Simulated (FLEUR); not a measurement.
# HfO2: 5 runs along one coordinate

System: HfO2 (Fm-3m, 3 atoms in the cell).
Method: Kohn-Sham DFT of a periodic cell, SCAN, all-electron, no spin polarisation (FLEUR MaX-R8.1 (later development tree)).

The 5 runs differ only in the geometry, by an even scaling of the cell at fixed fractional positions. The structure derives from an entry of the Crystallography Open Database.

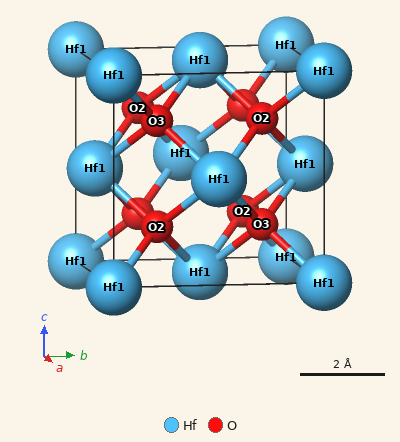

Figure 1. The structure of run 3 (ball-and-stick view of the cell 4 times as large as that of the calculation, set on its symmetry axes, seen slightly off an axis; atoms are numbered from 1 in the order of the input).

**Input of run 3**
```
<?xml version="1.0" encoding="UTF-8" standalone="no"?>
<fleurInput fleurInputVersion="0.39">
   <comment>
      HfO2                                                                                                
   </comment>
   <calculationSetup>
      <cutoffs Kmax="5.0" Gmax="15.5" GmaxXC="15.5" numbands="0"/>
      <scfLoop itmax="60" minDistance="0.00001" maxIterBroyd="15" imix="Anderson" alpha="0.05" precondParam="0.0" spinf="2.0" sdNocoIR="T"/>
      <coreElectrons ctail="F" frcor="F" kcrel="0" coretail_lmax="0"/>
      <xcFunctional name="LibXC" relativisticCorrections="F">
         <LibXCName exchange="mgga_x_scan" correlation="mgga_c_scan"/>
         <AuxGGA exchange="117" correlation="130"/>
      </xcFunctional>
      <magnetism jspins="1"/>
      <soc l_soc="F" theta="0.0" phi="0.0" spav="F"/>
      <expertModes spex="0" secvar="F"/>
      <geometryOptimization l_f="F" forcealpha="1.0" forcemix="BFGS" epsdisp="0.00001" epsforce="0.00001"/>
      <ldaU l_linMix="F" mixParam="0.05" spinf="1.0"/>
   </calculationSetup>
   <cell>
      <bzIntegration valenceElectrons="38.0" mode="hist" fermiSmearingEnergy="0.00183747">
         <kPointListSelection listName="default-1"/>
         <!-- k-points included here -->
         <xi:include xmlns:xi="http://www.w3.org/2001/XInclude" href="kpts.xml"> </xi:include>
      </bzIntegration>
      <!-- symmetry operations included here -->
      <xi:include xmlns:xi="http://www.w3.org/2001/XInclude" href="sym.xml"> </xi:include>
      <bulkLattice scale="1.0000000000">
         <bravaisMatrix>
            <row-1>    0.0000000000000000     4.8329745636645001     4.8329745636645001</row-1>
            <row-2>    4.8329745636645001     0.0000000000000000     4.8329745636645001</row-2>
            <row-3>    4.8329745636645001     4.8329745636645001     0.0000000000000000</row-3>
         </bravaisMatrix>
      </bulkLattice>
   </cell>
   <atomSpecies>
      <species name="Hafnium (Hf)" element="Hf" atomicNumber="72">
         <mtSphere radius="2.32" gridPoints="791" logIncrement="0.017"/>
         <atomicCutoffs lmax="10" lnonsphr="8"/>
         <electronConfig flipSpins="F">
            <coreConfig>(1s1/2) (2s1/2) (2p1/2) (2p3/2) (3s1/2) (3p1/2) (3p3/2) (4s1/2) (3d3/2) (3d5/2) (4p1/2) (4p3/2) (4d3/2) (4d5/2)</coreConfig>
            <valenceConfig>(5s1/2) (5p1/2) (5p3/2) (6s1/2) (4f5/2) (4f7/2) (5d3/2) (5d5/2)</valenceConfig>
            <stateOccupation state="(5d3/2)" spinUp="0.400000" spinDown="0.400000"/>
            <stateOccupation state="(5d5/2)" spinUp="0.600000" spinDown="0.600000"/>
         </electronConfig>
         <energyParameters s="6" p="6" d="5" f="4"/>
         <lo type="SCLO" l="0" n="5" eDeriv="0"/>
         <lo type="SCLO" l="1" n="5" eDeriv="0"/>
         <lo type="SCLO" l="2" n="5" eDeriv="2"/>
         <lo type="SCLO" l="3" n="4" eDeriv="2"/>
      </species>
      <species name="Oxygen (O)" element="O" atomicNumber="8">
         <mtSphere radius="1.44" gridPoints="489" logIncrement="0.022"/>
         <atomicCutoffs lmax="8" lnonsphr="6"/>
         <electronConfig flipSpins="F">
            <coreConfig>(1s1/2)</coreConfig>
            <valenceConfig>(2s1/2) (2p1/2) (2p3/2)</valenceConfig>
            <stateOccupation state="(2p1/2)" spinUp="0.666667" spinDown="0.666667"/>
            <stateOccupation state="(2p3/2)" spinUp="1.333333" spinDown="1.333333"/>
         </electronConfig>
         <energyParameters s="2" p="2" d="3" f="4"/>
         <lo type="SCLO" l="0" n="2" eDeriv="2"/>
         <lo type="SCLO" l="1" n="2" eDeriv="2"/>
         <lo type="SCLO" l="2" n="3" eDeriv="2"/>
      </species>
   </atomSpecies>
   <atomGroups>
      <atomGroup species="Hafnium (Hf)">
         <relPos label="                   1">.0000000000 .0000000000 .0000000000</relPos>
         <force calculate="T" relaxXYZ="TTT"/>
      </atomGroup>
      <atomGroup species="Oxygen (O)">
         <relPos label="                   2">-1.000/4.000 -1.000/4.000 -1.000/4.000</relPos>
         <relPos label="                   3">1.000/4.000 1.000/4.000 1.000/4.000</relPos>
         <force calculate="T" relaxXYZ="TTT"/>
      </atomGroup>
   </atomGroups>
   <output dos="F" band="F" slice="F">
      <checks vchk="F" cdinf="F"/>
      <bandDOS minEnergy="-.5*Htr" maxEnergy="0.5*Htr" sigma="0.015" storeEVData="T"/>
      <vacuumDOS vacdos="F" integ="F" star="F" nstars="0" locx1="0.0" locy1="0.0" locx2="0.0" locy2="0.0" nstm="0" tworkf="0.0"/>
      <unfoldingBand unfoldBand="F" supercellX="1" supercellY="1" supercellZ="1"/>
      <plotting iplot="0" polar="F">
         <plot TwoD="T" vec1="  1.0  0.0  0.0" vec2="  0.0  1.0  0.0" vec3="  0.0  0.0  1.0" zero="  0.0  0.0  0.0" file="plot"/>
      </plotting>
      <chargeDensitySlicing numkpt="0" minEigenval="0.0" maxEigenval="0.0" nnne="0" pallst="F"/>
      <specialOutput eonly="F"/>
      <moessbauerParams electricFieldGradient="T" isomerShift="T" coreHyperfine="T" valenceHyperfine="T"/>
      <magneticCircularDichroism mcd="F" energyLo="-10.0" energyUp="0.0"/>
   </output>
  <!-- We include the file relax.xml here to enable relaxations (see documentation) -->
  <xi:include xmlns:xi="http://www.w3.org/2001/XInclude" href="relax.xml"> <xi:fallback/> </xi:include>
</fleurInput>
```

Command:
```bash
inpgen -f crystal.txt -profile fastHighL; fleur_MPI
```

Lattice vectors (Å) and fractional positions of run 3:
```
   0.000000    2.557500    2.557500
   2.557500    0.000000    2.557500
   2.557500    2.557500    0.000000
Hf  0.000000  0.000000  0.000000
O   0.750000  0.750000  0.750000
O   0.250000  0.250000  0.250000
```

Run 4 has the same physical settings and fractional positions; its lattice vectors (Å) are:
```
   0.000000    2.591155    2.591155
   2.591155    0.000000    2.591155
   2.591155    2.591155    0.000000
```

**Results, with one run withheld**

| run | volume per atom (Å³) | free energy per atom, from the lowest run given (meV) | gap on the mesh (eV) |
| --- | --- | --- | --- |
| 1 | 10.483 | 3.53 | 4.40 |
| 2 | 10.706 | 0.00 | 4.34 |
| 3 | 11.152 | 15.65 | 4.24 |
| 4 | 11.598 | ? | ? |
| 5 | 11.821 | 85.75 | 4.08 |

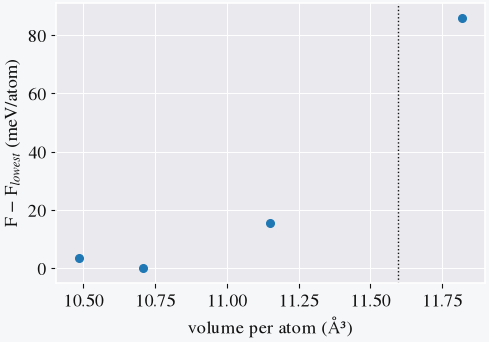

Figure 2. Free energy per atom of the runs given; the dotted line marks run 4.

What should run 4 give?

A quadratic polynomial in V^(−2/3) (the Birch–Murnaghan form), fitted to the 4 runs given, misses them by at most 0.03 meV per atom. With x = V^(−2/3) − 0.20192 Å⁻², it reads F = 8.168 − 3978.9 x + 4.8209e+05 x² (meV per atom). At run 4 it gives 57.00 meV per atom, and the run itself gives 57.13. The fit has its minimum at 10.692 Å³ per atom, where V d²F/dV² gives 273 GPa: the bulk modulus at this level, since symmetry fixes the shape and the positions. The gap on the mesh goes, without turning, from 4.40 eV in run 1 to 4.08 eV in run 5; run 4 has 4.13 eV. These are gaps of this functional on this mesh, which can miss the band edges; they aren't the measured gap.

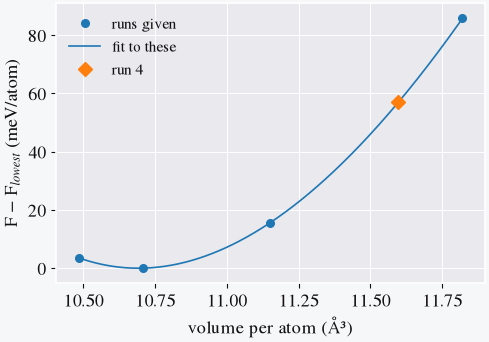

Figure 3. The fit and the withheld run.

**End of the output (run 4)**
```
[...]
The functional 'Perdew, Burke & Ernzerhof' is a correlation functional, it belongs to the 'GGA' family and is defined in the reference(s):
[1] J. P. Perdew, K. Burke, and M. Ernzerhof.,  Phys. Rev. Lett. 77, 3865 (1996)
[2] J. P. Perdew, K. Burke, and M. Ernzerhof.,  Phys. Rev. Lett. 78, 1396 (1997)
 Using same functional for VXC and EXC

 Iteration:    19   Distance:       0.00009515 me/bohr^3
The functional 'Hammer, Hansen, and Norskov' is an exchange functional, it belongs to the 'GGA' family and is defined in the reference(s):
[1] B. Hammer, L. B. Hansen, and J. K. Nørskov.,  Phys. Rev. B 59, 7413 (1999)
The functional 'Perdew, Burke & Ernzerhof' is a correlation functional, it belongs to the 'GGA' family and is defined in the reference(s):
[1] J. P. Perdew, K. Burke, and M. Ernzerhof.,  Phys. Rev. Lett. 77, 3865 (1996)
[2] J. P. Perdew, K. Burke, and M. Ernzerhof.,  Phys. Rev. Lett. 78, 1396 (1997)
 Using same functional for VXC and EXC

 Iteration:    20   Distance:       0.00001272 me/bohr^3
The functional 'Hammer, Hansen, and Norskov' is an exchange functional, it belongs to the 'GGA' family and is defined in the reference(s):
[1] B. Hammer, L. B. Hansen, and J. K. Nørskov.,  Phys. Rev. B 59, 7413 (1999)
The functional 'Perdew, Burke & Ernzerhof' is a correlation functional, it belongs to the 'GGA' family and is defined in the reference(s):
[1] J. P. Perdew, K. Burke, and M. Ernzerhof.,  Phys. Rev. Lett. 77, 3865 (1996)
[2] J. P. Perdew, K. Burke, and M. Ernzerhof.,  Phys. Rev. Lett. 78, 1396 (1997)
 Using same functional for VXC and EXC

 Iteration:    21   Distance:       0.00001121 me/bohr^3
The functional 'Hammer, Hansen, and Norskov' is an exchange functional, it belongs to the 'GGA' family and is defined in the reference(s):
[1] B. Hammer, L. B. Hansen, and J. K. Nørskov.,  Phys. Rev. B 59, 7413 (1999)
The functional 'Perdew, Burke & Ernzerhof' is a correlation functional, it belongs to the 'GGA' family and is defined in the reference(s):
[1] J. P. Perdew, K. Burke, and M. Ernzerhof.,  Phys. Rev. Lett. 77, 3865 (1996)
[2] J. P. Perdew, K. Burke, and M. Ernzerhof.,  Phys. Rev. Lett. 78, 1396 (1997)
 Using same functional for VXC and EXC

 Iteration:    22   Distance:       0.00000138 me/bohr^3

 ********************************************************************
 Run finished successfully
 Stop message:
   all done
 ********************************************************************
```

Notes: Spin–orbit coupling is left out, which matters for Hf.

Run times: 5 timed runs behind this (SCAN equation of state; inputs of 3 atoms) took 75 to 93 s of wall time each (median 88 s), on one thread of Arm Neoverse V2. The hosts were shared with other jobs, which can slow a run.
